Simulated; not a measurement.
Ti$_{3}$Si

The calculation's input:

```
crystal:
  lattice:
    - [0.0, 3.1076141993, 2.9366954183]
    - [3.1076141993, 0.0, 2.9366954183]
    - [3.1076141993, 3.1076141993, 0.0]
  atoms:
    - { symbol: Ti, position: [0.75, 0.75, 0.75], spin: 0.19 }
    - { symbol: Ti, position: [0.25, 0.25, 0.25], spin: 0.19 }
    - { symbol: Ti, position: [0.0, 0.0, 0.0], spin: 0.79 }
    - { symbol: Si, position: [0.5, 0.5, 0.5] }
basis:
  ecutwfc: 520.0
kpoints:
  mp_grid: { grid: [12, 12, 12] }
hamiltonian:
  xc: pbesol
  pseudopotentials: { kind: paw, paw: { folder: soft_1 } }
scf:
  occupations: { method: gaussian, width: 0.15 }
output:
  forces: true
  stress: true
  eigenvalues: true
  populations: true
  write_density: true
  write_potential: true
  elf: true
  volumetric_format: npy
magnetization:
  spin_polarized: true
```

Run with:

```sh
dft run input.yaml --threads 4 --pin off --max-ram 8192MiB --backend cpu --events-out ev --progress --plain --runs-dir out
```

Below, planes, directions and counts refer to the conventional cell (a = 4.39 Å, b = 4.39 Å, c = 5.87 Å, α = 90.00°, β = 90.00°, γ = 90.00°).

Space group I4/mmm; a structure from a database of computed crystals, not necessarily the ambient phase; changed on purpose from its base cell (normal strain along x +0.0000, normal strain along z -0.0550); computed pressure about 9 GPa in this cell; the SCF solution may not be the lowest one; PAW files of the earlier set (soft_1); spin-polarised.

Computed with DFT PBEsol, scalar-relativistic, plane waves, PAW.

The density is the valence pseudo-density of a PAW calculation; it isn't the true density close to the nuclei.

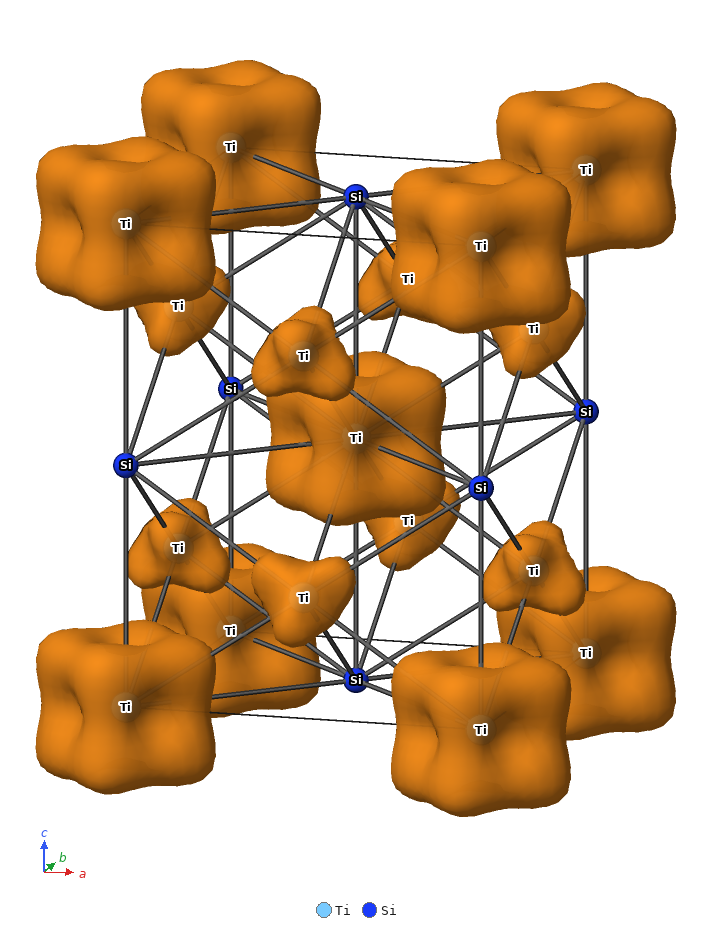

Figure 1. Isosurface of the spin density at +0.04 e/Å³ (orange), seen slightly off an axis. Sticks mark near contacts.

Where is the spin, and how is it ordered?

The largest spin moments sit on Ti: +0.5 μB (×2) in one cell of 8 atoms: parallel main moments, as they must be, since the calculation's own cell holds one magnetic site. The cell of the calculation (4 atoms) carries 1.0 μB of net spin moment.

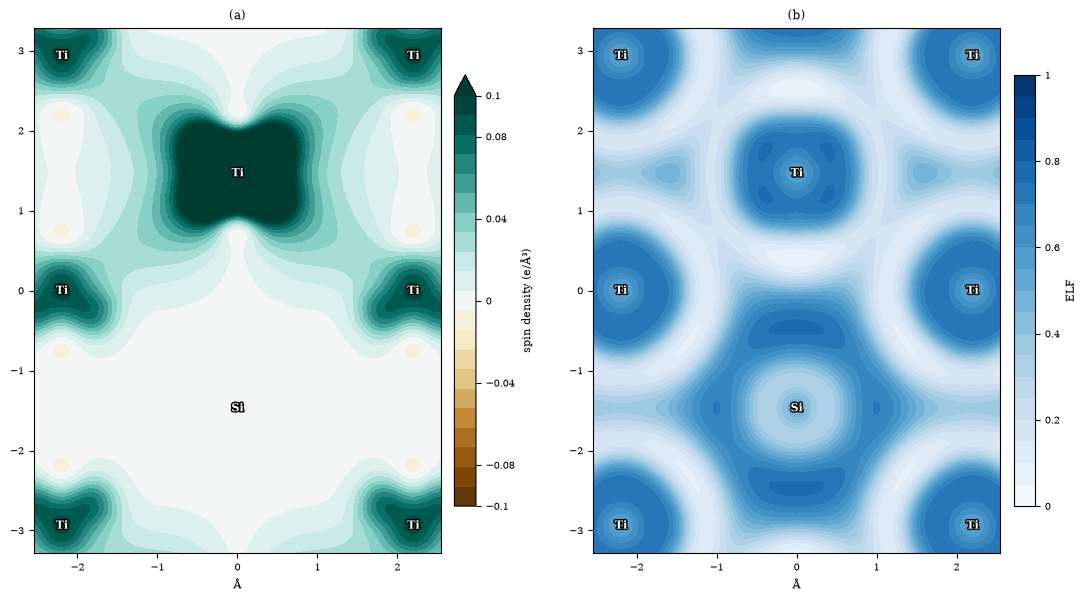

Figure 2. (a) spin density; (b) ELF on the (010) plane of the conventional cell.

What does the map show?

- Atoms in the plane: Ti and Si.
- Ti–Ti (2.64 Å): the ELF is about 0.20 at the midpoint: no shared electron pair shows on this line.
- Ti–Si (2.64 Å): the ELF peaks at about 0.65 in the valence shell of Si, 0.9 Å from its nucleus, and is about 0.30 at the midpoint.
- Ti–Si (2.94 Å): the ELF peaks at about 0.75 in the valence shell of Si, 1.0 Å from its nucleus, and is about 0.45 at the midpoint.
- The features right at Ti lie inside the PAW spheres, where the map follows smoothed inner orbitals and isn't to be read closely.

The PBEsol single point behind this (4 atoms in its input) took 35 s of wall time on 4 threads of Arm Neoverse N1, with a peak memory of 0.75 GiB. The host was shared with other jobs. The program was a development build.
